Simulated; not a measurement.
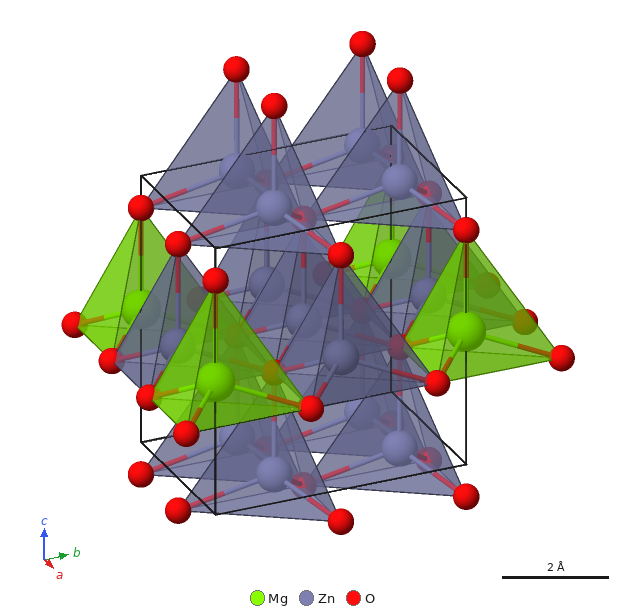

The image is a polyhedral drawing of a crystal, viewed slightly off an axis. The wireframe shows the conventional unit cell. A few atoms beyond the faces are included.

Bonding distances used: Mg–O up to 2.69 Å, O–Zn up to 2.44 Å (cut-off distances).

The composition is MgZn7O8.

### What does the coordination shell of Mg look like?

Each Mg has four O in a tetrahedral arrangement at about 2.0 Å.

### What lies around Zn?

Four O in a tetrahedral arrangement at about 2.0 Å.

### What is the topology of the bonding, in broad terms?

The bonds build a three-dimensional framework.

### How are the polyhedra built and linked?

The polyhedra are MgO4 tetrahedra and ZnO4 tetrahedra; they share corners.

The cell started as a structure listed in the Materials Project. Earlier steps of the study may have refined or changed the cell and positions. A calculation with the program used it as input.

At this level of theory the cell isn't at rest (compressed, at 5 GPa), so its distances can differ from those at equilibrium, the more so the softer the solid.

Timing: the run behind this (16 atoms in its input) needed 17 s on one thread of Intel Xeon 6975P-C (Granite Rapids), with a peak memory of 0.51 GiB. Command: `dft run input.yaml --threads 1 --pin off --max-ram 3072MiB --backend cpu --events-out ev --progress --plain --runs-dir out`. The host was shared, and the program was a development build.
